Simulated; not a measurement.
**Te2Pd: properties at the relaxed cell**

The task, for Te2Pd: relax it again with other functionals.

The COD entry's cell or inner coordinates are ideal or old and differ from later refinements, so a difference from it is no clean test against experiment.

Program: an electronic-structure code. Level of theory: DFT PBE+D3(BJ), scalar-relativistic, plane waves, PAW. These are calculated values, not measurements.

2 further runs of the same task are left out: 2 set aside as unsound or not needed.

**Measured values to compare with.**

From “Electronic transport properties of intermediately coupled superconductors: PdTe2 and Cu0.04PdTe2”, 2017, arxiv:1704.07194, for a powder of Te2Pd at 300 K: lattice constant a 4.0368 Å; lattice constant c 5.1319 Å.

The results are compared with them further down.

**1. The starting structure**

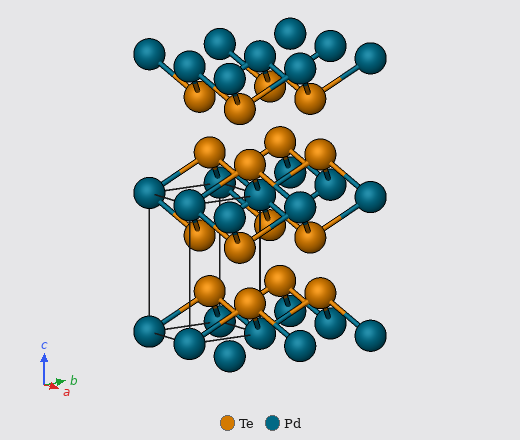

Start, viewed slightly off an axis; tellurium orange, palladium blue. 2×2×2 cells are drawn. Atoms on the faces are drawn again on the opposite ones.

As a file:

```cif
data_structure
_symmetry_space_group_name_H-M 'P 1'
_symmetry_Int_Tables_number 1
_cell_length_a 4.0477
_cell_length_b 4.0477
_cell_length_c 5.0472
_cell_angle_alpha 90.000
_cell_angle_beta 90.000
_cell_angle_gamma 120.000
_cell_volume 71.62
loop_
_atom_site_label
_atom_site_type_symbol
_atom_site_fract_x
_atom_site_fract_y
_atom_site_fract_z
_atom_site_occupancy
Te1 Te 0.33333 0.66667 0.27227 1
Te2 Te 0.66667 0.33333 0.72773 1
Pd1 Pd 0.00000 0.00000 0.00000 1
```

This cell was relaxed beforehand with the same method: volume 23.87 Å³/atom, gap on the mesh none (metal).

**2. Relaxing with PBEsol**

input.yaml

```yaml
crystal:
  lattice:
    - [4.0477354897, 0.0, 0.0]
    - [-2.0238677449, 3.5054417619, 0.0]
    - [0.0, 0.0, 5.047222356]
  atoms:
    - { symbol: Te, position: [0.3333333333, 0.6666666667, 0.2722676327] }
    - { symbol: Te, position: [0.6666666667, 0.3333333333, 0.7277323673] }
    - { symbol: Pd, position: [0.0, 0.0, 0.0] }
basis:
  ecutwfc: 420
kpoints:
  mp_grid: { grid: [12, 12, 8] }
hamiltonian:
  xc: pbesol
scf:
  occupations: { method: gaussian, width: 0.1 }
output:
  forces: true
  stress: true
  eigenvalues: true
  write_density: true
  write_potential: true
  elf: true
  volumetric_format: npy
relax:
  adjacent_minimum: "off"
  f_tol: 0.005
  max_steps: 50
  cell: { stress_tol: 0.05 }
```

The run is started by

```sh
$ dft run input.yaml --threads 1 --pin off --max-ram 2560MiB --backend cpu --events-out ev --progress --plain --runs-dir out
```

The program printed:

```text
Warning: RAYON_NUM_THREADS=1 ignored (pool sized by the plan → 1); use --threads N
Engine: dft, x86_64-unknown-linux-gnu
Pseudopotentials: kind: paw
Pseudopotential: Te, paw, valence charge 16, recommended cutoff 420 eV (normal), Te.paw
Pseudopotential: Pd, paw, valence charge 18, recommended cutoff 420 eV (normal), Pd.paw
Functional definition: PBEsol
  exchange = pbesol_x
  correlation = pbesol_c
Crystal: 3 atoms, lattice volume = 71.616 Å³
Basis set: ecut = 420 eV, 1397 PW (Γ), exchange–correlation on 60×60×72 points (8 copies of the dense FFT grid, shifted against one another)
Bands: 30, of which v1, the nominal top of the filled ones, is band 25 counted from 1 (24 counted from 0)
Symmetry: 12 space group operations
Space group: P-3m1 (ITA 164), of the structure as read, at distance tolerance 4.2e-5 Å
k-points: 131 of 1152
Non-local potential: Te, projectors of the file, l = 0: 2, l = 1: 2, l = 2: 2, l = 3: 2
Non-local potential: Pd, projectors of the file, l = 0: 2, l = 1: 2, l = 2: 2, l = 3: 1
PAW form: soft (Blöchl's): semilocal exchange-correlation on the pseudo side does not see the compensation charge
PAW frozen core: Te, regenerated for the run's functional, and the local potential with it (the file was generated under x = pbe(κ = 0.804, μ = 0.2195149727645171), c = pbe(β = 0.06672455060314922))
PAW frozen core: Pd, regenerated for the run's functional, and the local potential with it (the file was generated under x = pbe(κ = 0.804, μ = 0.2195149727645171), c = pbe(β = 0.06672455060314922))
PAW one-centre angular grid: Te, 590 points (default); XC on 64 Gauss nodes
PAW one-centre angular grid: Pd, 590 points (default); XC on 64 Gauss nodes
Initial density: superposition of atomic densities (neutral atoms: chi_scale 0, normalization atom), corrected by the library's trained network
Initial wavefunctions: pseudopotential atomic-orbital guess
Functional: x = pbesol(κ = 0.804, μ = 0.12345679012345678), c = pbesol(β = 0.046)
SCF iter   1: F=—  HF=-20710.782309 eV  |F-HF|=—  |Δ(HF+E_count)|=         —  Δρ=7.48e-3  dr2=5.11e-2  ethr=1.77e-3  ⟨swp⟩=6.1  Hψ=16849  notcnv=0
preconditioner: auto → Kerker (q_TF=auto, 2.570 Å⁻¹)  [metal: Δε(μ)=0.006 eV  Ē_g=8.775 eV  σ=0.100 eV  W_gap=0.04  n_scr=22 (ndim 8)  ℏωp=20.6 eV  f_vac=0.009  D(μ)=1.65/eV (n_scr^D=8)]
SCF iter   2: F=—  HF=-20710.775061 eV  |F-HF|=—  |Δ(HF+E_count)|=   7.25e-3  Δρ=2.83e-3  dr2=8.90e-3  ethr=1.02e-4  ⟨swp⟩=1.1  Hψ=5033  notcnv=0
SCF iter   3: F=—  HF=-20710.773973 eV  |F-HF|=—  |Δ(HF+E_count)|=   1.09e-3  Δρ=7.34e-4  dr2=5.77e-4  ethr=1.78e-5  ⟨swp⟩=2.1  Hψ=4513  notcnv=0  defer=3
SCF iter   4: F=—  HF=-20710.773969 eV  |F-HF|=—  |Δ(HF+E_count)|=   3.09e-6  Δρ=1.68e-4  dr2=4.15e-5  ethr=1.15e-6  ⟨swp⟩=2.1  Hψ=5538  notcnv=0  defer=3
SCF iter   5: F=—  HF=-20710.773979 eV  |F-HF|=—  |Δ(HF+E_count)|=   9.78e-6  Δρ=6.16e-5  dr2=4.87e-6  ethr=8.29e-8  ⟨swp⟩=2.0  Hψ=4845  notcnv=0  defer=3
SCF iter   6: F=—  HF=-20710.773979 eV  |F-HF|=—  |Δ(HF+E_count)|=  3.64e-11  Δρ=1.90e-5  dr2=4.16e-7  ethr=9.74e-9  ⟨swp⟩=2.0  Hψ=5263  notcnv=0  defer=3
SCF iter   7: F=-20710.773979 eV  HF=-20710.773979 eV  |F-HF|=1.62e-8  |Δ(HF+E_count)|=   8.04e-8  Δρ=7.14e-6  dr2=5.59e-8  ethr=2.00e-10  ⟨swp⟩=12.3  Hψ=29503  notcnv=0
SCF 1 converged in 7 iterations: F = -20710.773979 eV  dr2 = 5.59e-8
relax step   1: F+E_penalty+E_count = -20710.77397916 eV  Δ(F+E_penalty+E_count) = +0.000e0 eV  max|allowed force component| = 2.069e-1 eV/Å  Δτ_max = 0.0000 Å  P = -0.742 GPa  Ω = 71.616 Å³  (7 SCF iters, dr2 threshold 1.00e-7 eV, accepted)
Crystal: 3 atoms, lattice volume = 72.304 Å³
Initial density: handed on by an earlier stage of this run
Initial wavefunctions: those handed on with the density
iter 1 solved again at ethr=1.36e-5 eV; its pass at ethr=3.10e-3 eV (dr2=6.80e-3 eV) is discarded
SCF iter   1: F=—  HF=-20710.756361 eV  |F-HF|=—  |Δ(HF+E_count)|=         —  Δρ=3.95e-3  dr2=7.03e-3  ethr=1.36e-5  ⟨swp⟩=2.0  Hψ=23278  notcnv=0
preconditioner: auto → Kerker (q_TF=auto, 2.566 Å⁻¹)  [metal: Δε(μ)=0.009 eV  Ē_g=8.905 eV  σ=0.100 eV  W_gap=0.05  n_scr=22 (ndim 8)  ℏωp=20.5 eV  f_vac=0.010  D(μ)=1.52/eV (n_scr^D=8)]
SCF iter   2: F=—  HF=-20710.755482 eV  |F-HF|=—  |Δ(HF+E_count)|=   8.79e-4  Δρ=2.01e-3  dr2=1.72e-3  ethr=1.36e-5  ⟨swp⟩=1.0  Hψ=3930  notcnv=0
SCF iter   3: F=—  HF=-20710.755307 eV  |F-HF|=—  |Δ(HF+E_count)|=   1.75e-4  Δρ=3.85e-4  dr2=1.16e-4  ethr=3.43e-6  ⟨swp⟩=2.1  Hψ=6657  notcnv=0
SCF iter   4: F=—  HF=-20710.755302 eV  |F-HF|=—  |Δ(HF+E_count)|=   4.72e-6  Δρ=8.53e-5  dr2=9.34e-6  ethr=2.32e-7  ⟨swp⟩=2.2  Hψ=5018  notcnv=0
SCF iter   5: F=—  HF=-20710.755302 eV  |F-HF|=—  |Δ(HF+E_count)|=   1.76e-7  Δρ=2.94e-5  dr2=1.03e-6  ethr=1.87e-8  ⟨swp⟩=1.6  Hψ=4485  notcnv=0
SCF iter   6: F=-20710.755302 eV  HF=-20710.755302 eV  |F-HF|=3.24e-8  |Δ(HF+E_count)|=   1.75e-7  Δρ=8.81e-6  dr2=1.10e-7  ethr=6.00e-10  ⟨swp⟩=10.8  Hψ=27598  notcnv=0
SCF 2 converged in 6 iterations: F = -20710.755302 eV  dr2 = 1.10e-7
relax step   2: F+E_penalty+E_count = -20710.75530183 eV  Δ(F+E_penalty+E_count) = +1.868e-2 eV  max|allowed force component| = 4.500e-1 eV/Å  Δτ_max = 0.0838 Å  P = +1.089 GPa  Ω = 72.304 Å³  energy of the carried Pulay correction = -1.665e-4 eV  (6 SCF iters, dr2 threshold 3.00e-7 eV, rejected (line search))
Crystal: 3 atoms, lattice volume = 71.680 Å³
iter 1 solved again at ethr=5.26e-6 eV; its pass at ethr=3.10e-3 eV (dr2=2.63e-3 eV) is discarded
SCF iter   1: F=—  HF=-20710.779791 eV  |F-HF|=—  |Δ(HF+E_count)|=         —  Δρ=2.62e-3  dr2=2.54e-3  ethr=5.26e-6  ⟨swp⟩=2.0  Hψ=20918  notcnv=0
preconditioner: auto → Kerker (q_TF=auto, 2.569 Å⁻¹)  [metal: Δε(μ)=0.005 eV  Ē_g=8.853 eV  σ=0.100 eV  W_gap=0.03  n_scr=22 (ndim 8)  ℏωp=20.6 eV  f_vac=0.005  D(μ)=1.53/eV (n_scr^D=8)]
SCF iter   2: F=—  HF=-20710.779506 eV  |F-HF|=—  |Δ(HF+E_count)|=   2.86e-4  Δρ=1.40e-3  dr2=7.49e-4  ethr=5.09e-6  ⟨swp⟩=1.0  Hψ=3930  notcnv=0
SCF iter   3: F=—  HF=-20710.779426 eV  |F-HF|=—  |Δ(HF+E_count)|=   7.98e-5  Δρ=2.61e-4  dr2=5.78e-5  ethr=1.50e-6  ⟨swp⟩=1.7  Hψ=6116  notcnv=0
SCF iter   4: F=—  HF=-20710.779426 eV  |F-HF|=—  |Δ(HF+E_count)|=   5.45e-7  Δρ=6.90e-5  dr2=6.28e-6  ethr=1.16e-7  ⟨swp⟩=2.3  Hψ=5677  notcnv=0
SCF iter   5: F=—  HF=-20710.779426 eV  |F-HF|=—  |Δ(HF+E_count)|=   7.68e-7  Δρ=2.34e-5  dr2=6.52e-7  ethr=1.26e-8  ⟨swp⟩=2.0  Hψ=4542  notcnv=0
SCF iter   6: F=—  HF=-20710.779426 eV  |F-HF|=—  |Δ(HF+E_count)|=   5.85e-7  Δρ=6.34e-6  dr2=5.87e-8  ethr=1.30e-9  ⟨swp⟩=2.1  Hψ=4919  notcnv=0
SCF iter   7: F=—  HF=-20710.779426 eV  |F-HF|=—  |Δ(HF+E_count)|=  5.93e-10  Δρ=1.98e-6  dr2=5.86e-9  ethr=1.17e-10  ⟨swp⟩=2.1  Hψ=5367  notcnv=0
SCF iter   8: F=—  HF=-20710.779426 eV  |F-HF|=—  |Δ(HF+E_count)|=  6.04e-10  Δρ=8.39e-7  dr2=7.30e-10  ethr=1.17e-11  ⟨swp⟩=2.0  Hψ=6648  notcnv=0
SCF iter   9: F=—  HF=-20710.779426 eV  |F-HF|=—  |Δ(HF+E_count)|=  8.00e-11  Δρ=2.59e-7  dr2=5.76e-11  ethr=1.46e-12  ⟨swp⟩=2.9  Hψ=6680  notcnv=0
SCF iter  10: F=-20710.779426 eV  HF=-20710.779426 eV  |F-HF|=1.09e-11  |Δ(HF+E_count)|=  1.82e-11  Δρ=5.55e-8  dr2=2.40e-12  ethr=1.00e-12  ⟨swp⟩=6.2  Hψ=17409  notcnv=0
SCF 3 converged in 10 iterations: F = -20710.779426 eV  dr2 = 2.40e-12
relax step   3: F+E_penalty+E_count = -20710.77942611 eV  Δ(F+E_penalty+E_count) = -5.447e-3 eV  max|allowed force component| = 1.027e-2 eV/Å  Δτ_max = 0.0245 Å  P = -0.101 GPa  Ω = 71.680 Å³  energy of the carried Pulay correction = -1.567e-5 eV  (10 SCF iters, accepted)
Crystal: 3 atoms, lattice volume = 71.606 Å³
iter 1 solved again at ethr=5.55e-8 eV; its pass at ethr=3.10e-3 eV (dr2=2.77e-5 eV) is discarded
SCF iter   1: F=—  HF=-20710.779471 eV  |F-HF|=—  |Δ(HF+E_count)|=         —  Δρ=1.71e-4  dr2=3.56e-5  ethr=5.55e-8  ⟨swp⟩=2.2  Hψ=18690  notcnv=0
preconditioner: auto → Kerker (q_TF=auto, 2.570 Å⁻¹)  [metal: Δε(μ)=0.005 eV  Ē_g=8.859 eV  σ=0.100 eV  W_gap=0.03  n_scr=22 (ndim 8)  ℏωp=20.6 eV  f_vac=0.006  D(μ)=1.54/eV (n_scr^D=8)]
SCF iter   2: F=—  HF=-20710.779475 eV  |F-HF|=—  |Δ(HF+E_count)|=   3.93e-6  Δρ=7.64e-5  dr2=8.29e-6  ethr=5.55e-8  ⟨swp⟩=1.1  Hψ=3949  notcnv=0
SCF iter   3: F=—  HF=-20710.779473 eV  |F-HF|=—  |Δ(HF+E_count)|=   1.30e-6  Δρ=1.88e-5  dr2=5.55e-7  ethr=1.66e-8  ⟨swp⟩=1.4  Hψ=4005  notcnv=0
iter 4 did not close the SCF: its close was put off for the readings that it lacked (scf_convergence_deferred on its scf_iter line)
SCF iter   4: F=-20710.779473 eV  HF=-20710.779473 eV  |F-HF|=7.70e-9  |Δ(HF+E_count)|=   9.55e-8  Δρ=4.56e-6  dr2=1.42e-8  ethr=1.11e-9  ⟨swp⟩=2.0  Hψ=4780  notcnv=0
iter 5 did not close the SCF: its close was put off for the readings that it lacked (scf_convergence_deferred on its scf_iter line)
SCF iter   5: F=-20710.779473 eV  HF=-20710.779473 eV  |F-HF|=1.58e-9  |Δ(HF+E_count)|=   4.16e-9  Δρ=1.30e-6  dr2=2.05e-9  ethr=2.85e-11  ⟨swp⟩=2.0  Hψ=5370  notcnv=0
SCF iter   6: F=-20710.779473 eV  HF=-20710.779473 eV  |F-HF|=5.09e-11  |Δ(HF+E_count)|=  2.51e-10  Δρ=3.15e-7  dr2=8.77e-11  ethr=4.10e-12  ⟨swp⟩=6.4  Hψ=22454  notcnv=0
SCF 4 converged in 6 iterations: F = -20710.779473 eV  dr2 = 8.77e-11
relax step   4: F+E_penalty+E_count = -20710.77947310 eV  Δ(F+E_penalty+E_count) = -4.699e-5 eV  max|allowed force component| = 1.263e-3 eV/Å  Δτ_max = 0.0005 Å  P = +0.018 GPa  Ω = 71.606 Å³  energy of the carried Pulay correction = +2.312e-6 eV  (6 SCF iters, dr2 threshold 3.68e-8 eV, accepted)
Initial wavefunctions: pseudopotential atomic-orbital guess (no wavefunctions were taken with the density)
iter 1 solved again at ethr=4.30e-8 eV; its pass at ethr=3.10e-3 eV (dr2=2.15e-5 eV) is discarded
SCF iter   1: F=—  HF=-20710.779442 eV  |F-HF|=—  |Δ(HF+E_count)|=         —  Δρ=9.09e-5  dr2=1.23e-7  ethr=4.30e-8  ⟨swp⟩=4.0  Hψ=27650  notcnv=0
preconditioner: auto → Kerker (q_TF=auto, 2.570 Å⁻¹)  [metal: Δε(μ)=0.005 eV  Ē_g=8.860 eV  σ=0.100 eV  W_gap=0.03  n_scr=22 (ndim 8)  ℏωp=20.6 eV  f_vac=0.006  D(μ)=1.54/eV (n_scr^D=8)]
SCF iter   2: F=—  HF=-20710.779463 eV  |F-HF|=—  |Δ(HF+E_count)|=   2.06e-5  Δρ=4.61e-5  dr2=3.18e-8  ethr=2.47e-10  ⟨swp⟩=1.9  Hψ=6143  notcnv=0
SCF iter   3: F=—  HF=-20710.779467 eV  |F-HF|=—  |Δ(HF+E_count)|=   4.57e-6  Δρ=3.64e-7  dr2=5.50e-11  ethr=6.36e-11  ⟨swp⟩=1.0  Hψ=3930  notcnv=0
iter 4 did not close the SCF: its close was put off for the readings that it lacked (scf_convergence_deferred on its scf_iter line)
SCF iter   4: F=-20710.779467 eV  HF=-20710.779467 eV  |F-HF|=0.00e0  |Δ(HF+E_count)|=  4.73e-11  Δρ=1.25e-7  dr2=9.18e-12  ethr=1.00e-12  ⟨swp⟩=1.4  Hψ=4095  notcnv=0
iter 5 did not close the SCF: its close was put off for the readings that it lacked (scf_convergence_deferred on its scf_iter line)
SCF iter   5: F=-20710.779467 eV  HF=-20710.779467 eV  |F-HF|=7.28e-12  |Δ(HF+E_count)|=  3.64e-12  Δρ=4.17e-8  dr2=2.85e-12  ethr=1.00e-12  ⟨swp⟩=1.0  Hψ=3930  notcnv=0
iter 6 did not close the SCF: its close was put off for the readings that it lacked (scf_convergence_deferred on its scf_iter line)
SCF iter   6: F=-20710.779467 eV  HF=-20710.779467 eV  |F-HF|=0.00e0  |Δ(HF+E_count)|=  3.64e-12  Δρ=1.50e-8  dr2=3.47e-13  ethr=1.00e-12  ⟨swp⟩=1.0  Hψ=3930  notcnv=0
iter 7 did not close the SCF: its close was put off for the readings that it lacked (scf_convergence_deferred on its scf_iter line)
SCF iter   7: F=-20710.779467 eV  HF=-20710.779467 eV  |F-HF|=1.46e-11  |Δ(HF+E_count)|=  7.28e-12  Δρ=4.50e-9  dr2=1.82e-14  ethr=1.00e-12  ⟨swp⟩=1.0  Hψ=3930  notcnv=0
SCF iter   8: F=-20710.779467 eV  HF=-20710.779467 eV  |F-HF|=3.64e-12  |Δ(HF+E_count)|=  7.28e-12  Δρ=2.40e-9  dr2=4.10e-15  ethr=1.00e-12  ⟨swp⟩=3.2  Hψ=13151  notcnv=0
SCF 5 converged in 8 iterations: F = -20710.779467 eV  dr2 = 4.10e-15
relax step   5: F+E_penalty+E_count = -20710.77946747 eV  Δ(F+E_penalty+E_count) = +5.628e-6 eV  max|allowed force component| = 1.267e-3 eV/Å  Δτ_max = 0.0000 Å  P = +0.018 GPa  Ω = 71.606 Å³  stress off target by 2.86e-2 GPa  SCF on the basis re-selected at this cell (its energy is not comparable with the rows above)  (8 SCF iters)
basis re-selected at this cell: Δ(F+E_penalty+E_count) = +5.628e-6 eV, ΔP = +0.000 GPa vs the last step (what re-selecting the basis moved, of the pressure what is left beyond the Pulay correction that the steps carried, after the strain that the cell walked since its last selection, with what the two solves' SCF thresholds leave and, on support functions, any second-order correction that the steps lacked; it is no measure of the basis error at this ecutwfc). This SCF's stress stands 2.86e-2 GPa from its target on what of the cell is left free (relax.cell.stress_tol is 5.00e-2 GPa) and its largest allowed force component is 1.27e-3 eV/Å (relax.f_tol is 5.00e-3 eV/Å): within both
SCF converged after 8 iterations
Free energy (F): -20710.779467 eV
Harris-Foulkes:  -20710.779467 eV  (|F-HF|=3.64e-12)
Internal energy: -20710.771787 eV  (E = F + TS)
E sigma→0 (E₀):  -20710.775627 eV
Entropy (-TS):   -0.007680 eV (-2.560 meV/atom)
Fermi energy:    13.099613 eV
--- Per-component energies (eV) ---
  E_band       = -674.212234
  E_kinetic    = 877.278066
  E_local      = -4652.556198  (includes V_loc(G=0)·N_el)
  E_nonlocal   = -396.968723
  E_hartree    = 2505.075142
  E_xc         = -415.940069
  E_vxc        = -421.560163  (∫ρ·V_xc dr)
  E_paw        = -12854.558468  (= ΣΔE_a)
  E_vpaw       = -1090.555327  (= ΣTr[D̂ρ^β])
  E_aug_tail   = -0.000175  (compensation charges beyond the density's cutoff)
  E_ewald      = -5774.153516
  E_core_change = 1.052154  (= ΣΔE_core)
  E_smearing   = -0.007680  (= −TS)
  E_closure    = 0.000000  (closes the sum)
  Σ components = -20710.779467   (vs F -20710.779467, Δ=0.00e0)
--- Forces (eV/Å), atoms counted from 1 ---
  atom   1  Te    -0.00000000     0.00000000     0.00126666
  atom   2  Te     0.00000000    -0.00000000    -0.00126666
  atom   3  Pd    -0.00000000    -0.00000000     0.00000000
  max |Σ_I F_I| component: 1.45e-19 eV/Å
--- Stress (GPa, compression-positive) ---
        0.012328      -0.000000       0.000000
       -0.000000       0.012328       0.000000
       -0.000000       0.000000       0.028592
  P = ⅓ Tr σ = 0.0177 GPa (0.177 kbar)
--- Band table (eV; the first three rows and the last of 131) ---
  k-point 0: bands = ["-71.9755", "-37.7593", "-37.7593", "-37.6808", "-24.1746", "-24.1746", "-24.1697", "-24.1617", "-24.1446", "-24.1446", "-24.1312", "-24.1312", "-24.1303", "-24.1303", "-0.5659", "2.9496", "6.9097", "8.0009", "8.0009", "9.6882", "9.6882", "10.7539", "13.0203", "13.0203", "13.6955", "13.6955", "15.0286", "16.0341", "18.2375", "19.5143"]
  k-point 1: bands = ["-71.9755", "-37.7594", "-37.7594", "-37.6808", "-24.1738", "-24.1738", "-24.1696", "-24.1618", "-24.1461", "-24.1461", "-24.1309", "-24.1309", "-24.1299", "-24.1299", "-0.4847", "2.6684", "7.2467", "8.0184", "8.0184", "9.6821", "9.6821", "10.7729", "12.7832", "12.7832", "13.9786", "13.9786", "14.6389", "16.1525", "18.5147", "19.3602"]
  k-point 2: bands = ["-71.9755", "-37.7593", "-37.7593", "-37.6808", "-24.1717", "-24.1717", "-24.1694", "-24.1620", "-24.1498", "-24.1498", "-24.1308", "-24.1308", "-24.1285", "-24.1285", "-0.2433", "2.0385", "8.0119", "8.0619", "8.0619", "9.6688", "9.6688", "10.8391", "12.4394", "12.4394", "13.7473", "14.4514", "14.4514", "16.5912", "18.9944", "19.0244"]
  k-point 130: bands = ["-71.9754", "-37.7613", "-37.7613", "-37.6806", "-24.1700", "-24.1700", "-24.1675", "-24.1530", "-24.1530", "-24.1527", "-24.1303", "-24.1297", "-24.1297", "-24.1277", "1.7270", "1.7270", "7.3636", "7.3636", "8.5785", "9.0608", "9.4445", "9.4445", "9.9110", "10.5010", "10.5010", "15.7447", "15.7447", "20.2883", "20.3905", "20.3905"]
--- Relaxed structure (4 steps of the walk, 3 accepted, 1 SCFs on fresh bases) ---
  F+E_penalty+E_count = -20710.77946747 eV   max|allowed force component| = 1.267e-3 eV/Å   (the final SCF, on the basis selected at the relaxed cell)
  cell:  # Å, volume = 71.6060 Å³
    - [4.041095371898458, 2.8819999509337748e-11, 1.7520787158598315e-33]
    - [-2.0205476859741887, 3.4996912511653786, -2.176620509975515e-33]
    - [2.1847106577717147e-33, -1.8726091352328986e-33, 5.063149886196487]
  atoms:
    - { symbol: Te, position: [0.3333333333333333, 0.6666666666666667, 0.26730151717339257] }
    - { symbol: Te, position: [0.6666666666666666, 0.3333333333333334, 0.7326984828266078] }
    - { symbol: Pd, position: [1.7086929628592545e-35, 1.8313715980283644e-35, 5.147557589468029e-85] }
```

Wall time 34 s (1 thread of AMD EPYC 9R45 (Zen 5), shared host); peak memory 0.58 GiB.

Relaxation path:

| step | E - E(step 1) (eV/cell) | largest force component (eV/Å) | pressure (GPa) | volume (Å³) |
| --- | --- | --- | --- | --- |
| 1 | 0.0000 | 0.2069 | -0.74 | 71.62 |
| 2 | 0.0187 | 0.4500 | 1.09 | 72.30 |
| 3 | -0.0054 | 0.0103 | -0.10 | 71.68 |
| 4 | -0.0055 | 0.0013 | 0.02 | 71.61 |
| 5 | -0.0055 | 0.0013 | 0.02 | 71.61 |

Step 1 is the start. Step 5 repeats the geometry before it on a plane-wave basis chosen anew for that cell, so its energy need not be comparable with the rows above. Step 2 was tried and not accepted.

|  | before | after | change |
| --- | --- | --- | --- |
| a (Å) | 4.048 | 4.041 | -0.2 % |
| b (Å) | 4.048 | 4.041 | -0.2 % |
| c (Å) | 5.047 | 5.063 | +0.3 % |
| volume (Å³/atom) | 23.87 | 23.87 | 0.0 % |
| shortest distance (Å) | 2.711 | 2.697 | -0.5 % |
| space group (0.01 Å) | P-3m1 | P-3m1 | same |

Forces and stress were held to the start's 12 operations: a distortion of lower symmetry was not tested.

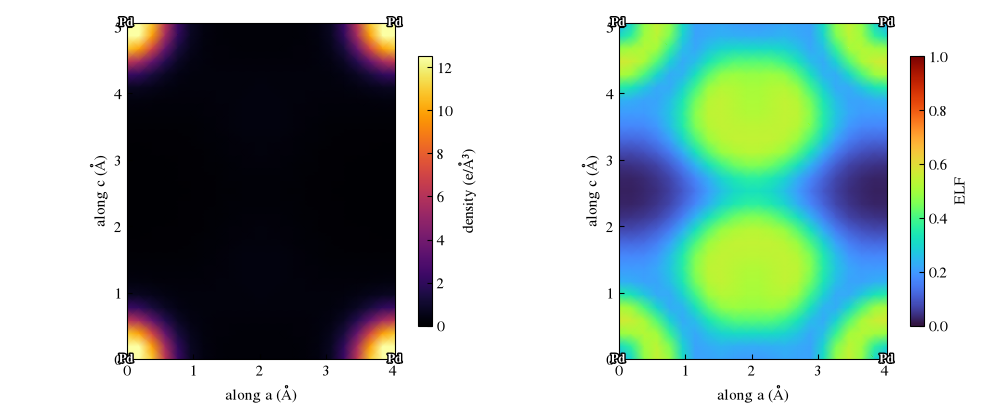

Density (left) and ELF (right) in a lattice plane of the grid's cell (edges 4.04 and 5.06 Å, at 0.000 of the third edge), which holds Pd. Only atoms in the plane are labelled; the density scale stops at 12.51 e/Å³. Both are smooth fields of the valence electrons: close to the nuclei they are not physical.

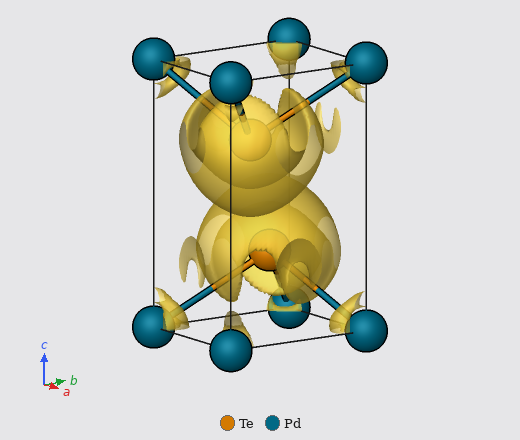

Surface of ELF = 0.53, drawn in one cell.

The highest ELF values outside the cores: 0.62 beside Te, off the lines to its neighbours, 1.2 Å from Te; 0.59 on the Te–Pd line, 1.2 Å from Te.

[end of part 1 of 2]
